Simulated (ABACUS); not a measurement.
# FeO (R-3m) in ABACUS: further runs

One crystal, FeO, is run at these levels: PBE; tasks: equation of state.

All numbers are computed with ABACUS 3.10.1; they aren't measurements. Logs are shortened: lines on timing, memory, paths and dates and some standing lists are left out, and cuts for length are marked.

### 1 The structure

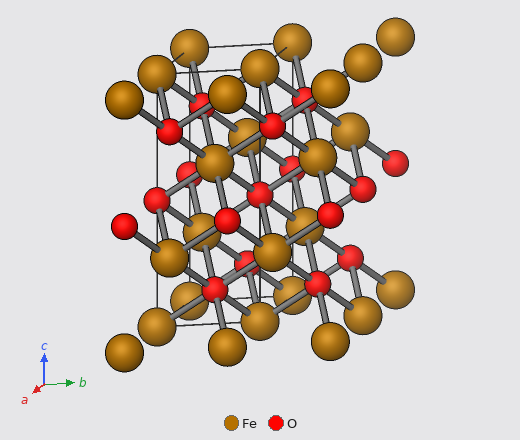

The structure, seen slightly off an axis (iron orange, oxygen red).

### 2 Equation of state, PBE, collinear spin, ferromagnetic start, 9.43 Å³/atom (volume scaled by 0.94)

The input, run_abacus.py:

```python
"""ABACUS run from a structure file: ASE reads it, the script writes STRU, KPT and INPUT."""
import re
import subprocess
from ase.io import read
from ase.units import Bohr

atoms = read("FeO.cif")
atoms = atoms[(-atoms.numbers).argsort(kind="stable")]  # ABACUS lists atoms element by element
pseudo = {'Fe': 'Fe.upf', 'O': 'O.upf'}
orbital = {'Fe': 'Fe_confined-atom_7au_3s2p2d1f.orb', 'O': 'O_confined-atom_6au_2s2p1d.orb'}
magmoms = [3.0, 0.0]
kmesh = [8, 8, 8]
params = {
    'suffix': 'FeO',
    'calculation': 'scf',
    'basis_type': 'lcao',
    'pseudo_dir': './',
    'orbital_dir': './',
    'symmetry': 1,
    'dft_functional': 'pbe',
    'ecutwfc': 100,
    'pseudo_rcut': 7,
    'nspin': 2,
    'nbands': 17,
    'ks_solver': 'genelpa',
    'smearing_method': 'fd',
    'smearing_sigma': 0.00367493,
    'scf_thr': 1e-07,
    'scf_nmax': 100,
    'mixing_type': 'broyden',
    'mixing_beta': 0.4,
    'cal_force': 1,
    'cal_stress': 1,
    'out_mul': 1,
}

symbols = atoms.get_chemical_symbols()
elements = list(dict.fromkeys(symbols))
lines = ["ATOMIC_SPECIES"] + [f"{e} {atoms.get_masses()[symbols.index(e)]:.4f} {pseudo[e]}" for e in elements]
if orbital:
    lines += ["", "NUMERICAL_ORBITAL"] + [orbital[e] for e in elements]
lines += ["", "LATTICE_CONSTANT", f"{1 / Bohr:.10f}", "", "LATTICE_VECTORS"]
lines += [" ".join(f"{x:.10f}" for x in v) for v in atoms.cell]
lines += ["", "ATOMIC_POSITIONS", "Direct"]
for e in elements:
    lines += ["", e, "0.0", str(symbols.count(e))]
    for i, p in enumerate(atoms.get_scaled_positions(wrap=False)):
        if symbols[i] == e:
            mag = "" if magmoms is None else " mag " + " ".join(str(x) for x in (magmoms[i] if isinstance(magmoms[i], list) else [magmoms[i]]))
            lines.append(" ".join(f"{x:.10f}" for x in p) + " 1 1 1" + mag)
open("STRU", "w").write("\n".join(lines) + "\n")
open("KPT", "w").write("K_POINTS\n0\nGamma\n%d %d %d 0 0 0\n" % tuple(kmesh))
open("INPUT", "w").write("INPUT_PARAMETERS\n" + "".join(f"{k:<20s}{v}\n" for k, v in params.items()))

done = subprocess.run(['mpirun', '-np', '4', 'abacus'])
if done.returncode:
    raise SystemExit(done.returncode)
log = open("OUT.FeO/running_scf.log").read()
print("final energy (eV):", re.findall(r"FINAL_ETOT_IS (\S+)", log))
```

The input, FeO.cif:

```cif
data_FeO
_cell_length_a 3.00341288
_cell_length_b 3.00341288
_cell_length_c 3.00341288
_cell_angle_alpha 59.33998110
_cell_angle_beta 59.33998110
_cell_angle_gamma 59.33998098
_space_group_name_H-M_alt 'P1'
_space_group_name_Hall 'P 1'
_space_group_IT_number 1
loop_
_space_group_symop_operation_xyz
'x,y,z'
loop_
_atom_site_label
_atom_site_type_symbol
_atom_site_symmetry_multiplicity
_atom_site_Wyckoff_symbol
_atom_site_fract_x
_atom_site_fract_y
_atom_site_fract_z
_atom_site_occupancy
Fe1 Fe 1 a 0.0000000000 0.0000000000 0.0000000000 1
O1 O 1 a 0.5000000000 0.5000000000 0.5000000000 1
```

Potentials or basis: PseudoDojo NC SR 0.4.1 PBE standard, DZP LCAO (the cutoffs set its grid).

On the command line:

```console
> OMP_NUM_THREADS=1 python run_abacus.py > log
```

running log:

```text
ABACUS v3.10.1

               Atomic-orbital Based Ab-initio Computation at UStc

 ------------------------------------------------------------------------------------

 READING GENERAL INFORMATION
                           global_out_dir = OUT.FeO/
                           global_in_card = INPUT
                               pseudo_dir = ./
                              orbital_dir = ./
                                    DSIZE = 4
                                    GSIZE = 1

 READING UNITCELL INFORMATION
                                    ntype = 2
                  lattice constant (Bohr) = 1.88973
              lattice constant (Angstrom) = 1

 READING ATOM TYPE 1
                               atom label = Fe
                      L=0, number of zeta = 3
                      L=1, number of zeta = 2
                      L=2, number of zeta = 2
                      L=3, number of zeta = 1
             number of atom for this type = 1
               magnetization of element 1 = 3

 READING ATOM TYPE 2
                               atom label = O
                      L=0, number of zeta = 2
                      L=1, number of zeta = 2
                      L=2, number of zeta = 1
             number of atom for this type = 1
               magnetization of element 2 = 0

                        TOTAL ATOM NUMBER = 2
DIRECT COORDINATES
    atom                   x                   y                   z     mag                  vx                  vy                  vz
taud_Fe1            0.0000000000        0.0000000000        0.0000000000  3.0000        0.0000000000        0.0000000000        0.0000000000
taud_O1            0.5000000000        0.5000000000        0.5000000000  0.0000        0.0000000000        0.0000000000        0.0000000000

                          Volume (Bohr^3) = 127.336
                             Volume (A^3) = 18.8693

 Lattice vectors: (Cartesian coordinate: in unit of a_0)
             +3.00341                  +0                  +0
             +1.53157            +2.58356                  +0
             +1.53157           +0.872529            +2.43176
 Reciprocal vectors: (Cartesian coordinate: in unit of 2 pi/a_0)
            +0.332955            -0.19738            -0.13888
                   -0           +0.387063            -0.13888
                   +0                  -0           +0.411224
 The esolver type has been set to : ksdft_lcao

                PAO radial cut off (Bohr) = 7

 Read in pseudopotential file is Fe.upf
                     pseudopotential type = NC
          exchange-correlation functional = PBE
                 nonlocal core correction = 1
                        valence electrons = 16
                                     lmax = 2
                           number of zeta = 4
                     number of projectors = 6
                           L of projector = 0
[... 5 lines left out ...]
                PAO radial cut off (Bohr) = 7

 Read in pseudopotential file is O.upf
                     pseudopotential type = NC
          exchange-correlation functional = PBE
                 nonlocal core correction = 1
                        valence electrons = 6
                                     lmax = 2
                           number of zeta = 2
                     number of projectors = 5
                           L of projector = 0
                           L of projector = 0
                           L of projector = 1
                           L of projector = 1
                           L of projector = 2
     initial pseudo atomic orbital number = 14
 The readin total magnetization is 3

 SETUP THE ELECTRONS NUMBER
            electron number of element Fe = 16
      total electron number of element Fe = 16
             electron number of element O = 6
       total electron number of element O = 6
            AUTOSET number of electrons:  = 22
                           occupied bands = 11
                                   NLOCAL = 39
                                   NBANDS = 17
                                   NBANDS = 17
                                   NLOCAL = 39

%%%%%%%%%%%%%%%%%%%%%%%%%%%%%%%%%%%%%%%%%%%%%%%%%%%%%%%%%%%%%%%%%%%%%%%%%%%%%%%%%%%%%%%%%%%%%%%%%%%%%%%%%%
 Warning: the number of valence electrons in pseudopotential > 8 for Fe: [Ar] 3d6 4s2
 Pseudopotentials with additional electrons can yield (more) accurate outcomes, but may be less efficient.
 If you're confident that your chosen pseudopotential is appropriate, you can safely ignore this warning.
%%%%%%%%%%%%%%%%%%%%%%%%%%%%%%%%%%%%%%%%%%%%%%%%%%%%%%%%%%%%%%%%%%%%%%%%%%%%%%%%%%%%%%%%%%%%%%%%%%%%%%%%%%

 SETUP THE PLANE WAVE BASIS
[... 82 lines left out ...]
                       right hand lattice = 1
(for reciprocal lattice: )
                             BRAVAIS TYPE = 7
                     BRAVAIS LATTICE NAME = 07. Rhombohedral (Trigonal) cell
[... 24 lines left out ...]

           k-point number in this process = 65
       minimum distributed K point number = 65
[... stars of the k points ...]
                             nks(nspin=2) = 130
                          nkstot(nspin=2) = 130

[... K-POINTS CARTESIAN COORDINATES: 130 rows ...]

[... K-POINTS DIRECT COORDINATES: 130 rows ...]

 SETUP PLANE WAVES FOR WAVE FUNCTIONS
     energy cutoff for wavefunc (unit:Ry) = 100
              fft grid for wave functions = [ 40, 40, 40 ]
                    number of plane waves = 2909
                         number of sticks = 269

 PARALLEL PW FOR WAVE FUNCTIONS
     PROC   COLUMNS(POT)             PW
        1             67            727
        2             68            727
        3             67            728
        4             67            727
 --------------- sum -------------------
        4            269           2909

 SET NONLOCAL PSEUDOPOTENTIAL PROJECTORS
 SET NONLOCAL PSEUDOPOTENTIAL PROJECTORS
 max number of nonlocal projetors among all species is 6

 -------------------------------------------
 SELF-CONSISTENT
 -------------------------------------------

 SETUP SEARCHING RADIUS FOR PROGRAM TO SEARCH ADJACENT ATOMS
                  longest orb rcut (Bohr) = 7
   longest nonlocal projector rcut (Bohr) = 1.58
                     search radius (Bohr) = 17.2
              searching radius is (Bohr)) = 17.2
         searching radius unit is (Bohr)) = 1.89
                         PeriodicBoundary = 1
                        Radius(unit:lat0) = 9.08
                                   glayer = [ 5, 5, 5 ]
                             glayer_minus = [ 4, 4, 4 ]

Find the coordinate range of the input atom(unit:lat0).
                                  min_tau = [ -24.3, -13.8, -9.73 ]
                                  max_tau = [ 27.3, 15.6, 10.9 ]
                                BoxNumber = [ 9, 9, 9 ]

 SETUP EXTENDED REAL SPACE GRID FOR GRID INTEGRATION
                          real space grid = [ 40, 40, 40 ]
                 big cell numbers in grid = [ 8, 8, 8 ]
             meshcell numbers in big cell = [ 5, 5, 5 ]
                        extended fft grid = [ 13, 13, 13 ]
                dimension of extened grid = [ 35, 35, 35 ]
                            UnitCellTotal = 125
              Atom number in sub-FFT-grid = 2
    Local orbitals number in sub-FFT-grid = 39
                                ParaV.nnr = 35548
                                 init_chg = atomic

 LCAO ALGORITHM --------------- ION=   1  ELEC=   1--------------------------------
          total magnetism (Bohr mag/cell) = 3.97838
       absolute magnetism (Bohr mag/cell) = 3.97838
                        nelec for spin up = 12.9892
                      nelec for spin down = 9.01081
[... 226 lines left out ...]
 Density error is 6.00908041727e-08
----------------------------------------------------------
     Energy           Rydberg                 eV
----------------------------------------------------------
 E_KohnSham     -283.7193292123      -3860.1995100252
 E_KS(sigma->0) -283.7188921257      -3860.1935631575
 E_Harris       -283.7193287753      -3860.1995040793
 E_band         -17.9300430030       -243.9507502264
 E_one_elec     -118.8864056493      -1617.5325315701
 E_Hartree      73.1336287331        995.0340661872
 E_xc           -44.1284065671       -600.3977729726
 E_Ewald        -193.8372715560      -2637.2913779343
 E_entropy(-TS) -0.0008741731        -0.0118937354
 E_descf        0.0000000000         0.0000000000
 E_exx          0.0000000000         0.0000000000
 E_Fermi        1.1683481919         15.8961926576
----------------------------------------------------------

 charge density convergence is achieved
 final etot is -3860.19951 eV
 EFERMI = 15.896192658 eV

 STATE ENERGY(eV) AND OCCUPATIONS    NSPIN == 2
SPIN UP :
 1/65 kpoint (Cartesian) = 0.0000 0.0000 0.0000 (535 pws)
       1       -73.9679     0.00195312
       2       -40.1337     0.00195312
       3       -40.1192     0.00195312
       4       -40.1192     0.00195312
       5       -5.42146     0.00195312
       6        11.6345     0.00195312
[... 9 lines left out ...]
      16        33.1411        0.00000
[... 82 lines left out ...]
       4       -40.1229      0.0117188
       5       -5.20247      0.0117188
       6        9.62081      0.0117188
[... 9 lines left out ...]
      16        32.0892        0.00000
      17        32.3357        0.00000

[... levels at 124 further k points ...]

-------------------------------------------------
 Total Magnetism (uB)
-------------------------------------------------
                        Fe1         3.7599048411
                         O1         0.2400464800
-------------------------------------------------

 correction force for each atom along direction 1 is 2.17783e-14
 correction force for each atom along direction 2 is 1.33123e-14
 correction force for each atom along direction 3 is -2.40106e-14
------------------------------------------------------------------------------------------
 TOTAL-FORCE (eV/Angstrom)
------------------------------------------------------------------------------------------
                       Fe1         0.0000000000         0.0000000000         0.0000000000
                        O1         0.0000000000         0.0000000000         0.0000000000
------------------------------------------------------------------------------------------

----------------------------------------------------------------
 TOTAL-STRESS (KBAR)
----------------------------------------------------------------
       119.0609733131        -3.1323410616        -2.2039696332
        -3.1323410616       122.7747591498        -1.2555926140
        -2.2039696332        -1.2555926140       123.6757837363
----------------------------------------------------------------
 TOTAL-PRESSURE: 121.837172 KBAR

 --------------------------------------------
 !FINAL_ETOT_IS -3860.1995100251797339 eV
 --------------------------------------------
```

Run time: 27 s. Hardware: 4 MPI ranks of AMD EPYC 7R43 (Zen 3), shared host; peak memory 0.48 GiB.

Results:

| Item | Value |
| --- | --- |
| Free energy | -3860.1995 eV |
| Pressure | 12.2 GPa |
| Band gap on the k mesh | none (metal or under the smearing width) |
| Net moment | 4.00 μB per cell |
| Absolute moment | 4.01 μB per cell |
| Site moments | Fe +3.76; O +0.24 μB |
| Mulliken charges | Fe +0.47; O -0.47 e |

Caveat: the atomic orbitals were generated for these runs and aren't a published set; Mulliken charges move with the basis; the basis of atomic orbitals isn't converged, which shifts pressures, moduli and gaps; a cell with one magnetic atom can't hold antiferromagnetic order, which such compounds often take; semilocal functionals often make such compounds metallic where correlation or magnetic order opens a gap, which also shifts bond lengths.

### 3 Equation of state, PBE, collinear spin, ferromagnetic start, 9.84 Å³/atom (volume scaled by 0.98)

run_abacus.py is that of step 2.

Changes to FeO.cif since step 2:

```diff
@@ -1,8 +1,8 @@
 data_FeO
-_cell_length_a 3.00341288
-_cell_length_b 3.00341288
-_cell_length_c 3.00341288
-_cell_angle_alpha 59.33998110
-_cell_angle_beta 59.33998110
-_cell_angle_gamma 59.33998098
+_cell_length_a 3.04542409
+_cell_length_b 3.04542409
+_cell_length_c 3.04542409
+_cell_angle_alpha 59.33998109
+_cell_angle_beta 59.33998109
+_cell_angle_gamma 59.33998097
 _space_group_name_H-M_alt 'P1'
```

Potentials or basis: PseudoDojo NC SR 0.4.1 PBE standard, DZP LCAO (the cutoffs set its grid).

On the command line:

```console
> OMP_NUM_THREADS=1 python run_abacus.py > log
```

Run time: 24 s. Hardware: 4 MPI ranks of AMD EPYC 7R43 (Zen 3), shared host; peak memory 0.48 GiB.

It converged, with:

* Free energy: -3860.2369 eV
* Pressure: 3.1 GPa
* Band gap on the k mesh: none (metal or under the smearing width)
* Net moment: 4.00 μB per cell
* Absolute moment: 4.01 μB per cell
* Site moments: Fe +3.76; O +0.24 μB
* Mulliken charges: Fe +0.51; O -0.51 e

Caveat: the atomic orbitals were generated for these runs and aren't a published set; Mulliken charges move with the basis; the basis of atomic orbitals isn't converged, which shifts pressures, moduli and gaps; a cell with one magnetic atom can't hold antiferromagnetic order, which such compounds often take; semilocal functionals often make such compounds metallic where correlation or magnetic order opens a gap, which also shifts bond lengths.

### 4 Equation of state, PBE, collinear spin, ferromagnetic start, 10.24 Å³/atom (volume scaled by 1.02)

run_abacus.py is that of step 3.

Changes to FeO.cif since step 3:

```diff
@@ -1,7 +1,7 @@
 data_FeO
-_cell_length_a 3.04542409
-_cell_length_b 3.04542409
-_cell_length_c 3.04542409
-_cell_angle_alpha 59.33998109
-_cell_angle_beta 59.33998109
+_cell_length_a 3.08630715
+_cell_length_b 3.08630715
+_cell_length_c 3.08630715
+_cell_angle_alpha 59.33998110
+_cell_angle_beta 59.33998110
 _cell_angle_gamma 59.33998097
```

On the command line:

```console
> OMP_NUM_THREADS=1 python run_abacus.py > log
```

It took 25 s on 4 MPI ranks of AMD EPYC 7R43 (Zen 3), shared host; peak memory 0.48 GiB.

The run converged. Its results:

| Quantity | Value |
| --- | --- |
| Free energy | -3860.2333 eV |
| Pressure | -4.2 GPa |
| Band gap on the k mesh | none (metal or under the smearing width) |
| Net moment | 4.00 μB per cell |
| Absolute moment | 4.02 μB per cell |
| Site moments | Fe +3.77; O +0.24 μB |
| Mulliken charges | Fe +0.53; O -0.53 e |

Caveat: the atomic orbitals were generated for these runs and aren't a published set; Mulliken charges move with the basis; the basis of atomic orbitals isn't converged, which shifts pressures, moduli and gaps; a cell with one magnetic atom can't hold antiferromagnetic order, which such compounds often take; semilocal functionals often make such compounds metallic where correlation or magnetic order opens a gap, which also shifts bond lengths.

### 5 Equation of state, PBE, collinear spin, ferromagnetic start, 10.64 Å³/atom (volume scaled by 1.06)

run_abacus.py is that of step 4.

Changes to FeO.cif since step 4:

```diff
@@ -1,8 +1,8 @@
 data_FeO
-_cell_length_a 3.08630715
-_cell_length_b 3.08630715
-_cell_length_c 3.08630715
+_cell_length_a 3.12613486
+_cell_length_b 3.12613486
+_cell_length_c 3.12613486
 _cell_angle_alpha 59.33998110
 _cell_angle_beta 59.33998110
-_cell_angle_gamma 59.33998097
+_cell_angle_gamma 59.33998098
 _space_group_name_H-M_alt 'P1'
```

On the command line:

```console
> OMP_NUM_THREADS=1 python run_abacus.py > log
```

Run time: 22 s. Hardware: 4 MPI ranks of AMD EPYC 7R43 (Zen 3), shared host; peak memory 0.48 GiB.

The run converged. Its results:

| Quantity | Value |
| --- | --- |
| Free energy | -3860.1972 eV |
| Pressure | -10.0 GPa |
| Band gap on the k mesh | none (metal or under the smearing width) |
| Net moment | 4.00 μB per cell |
| Absolute moment | 4.02 μB per cell |
| Site moments | Fe +3.77; O +0.24 μB |
| Mulliken charges | Fe +0.56; O -0.56 e |

Caveat: the atomic orbitals were generated for these runs and aren't a published set; Mulliken charges move with the basis; the basis of atomic orbitals isn't converged, which shifts pressures, moduli and gaps; a cell with one magnetic atom can't hold antiferromagnetic order, which such compounds often take; semilocal functionals often make such compounds metallic where correlation or magnetic order opens a gap, which also shifts bond lengths.

### 6 Equation of state, PBE, collinear spin, ferromagnetic start

Potentials or basis: PseudoDojo NC SR 0.4.1 PBE standard, DZP LCAO (the cutoffs set its grid).

This step only gathers the single runs of the series.

Results:

```yaml
Equilibrium_volume: 9.99 Å³/atom
Bulk_modulus_at_fixed_shape_and_positions: 185 GPa
Pressure_derivative_of_the_bulk_modulus: "4.7 (rough: it moves with the points fitted)"
```

Energy against volume, from the lowest point:
```csv
volume (Å³/atom),energy (meV/atom)
9.435,18.67
9.836,0.00
10.238,1.76
10.639,19.81
```

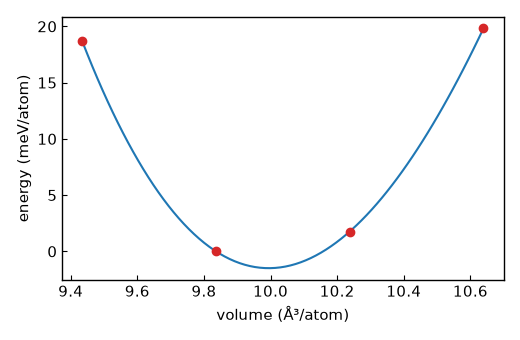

The points and the Birch-Murnaghan fit.

Caveat: the atomic orbitals were generated for these runs and aren't a published set; the cell was scaled at fixed shape and fractional positions, which overstates the stiffness of a crystal with free parameters, most of all of layers and chains; the basis of atomic orbitals isn't converged, which shifts pressures, moduli and gaps.
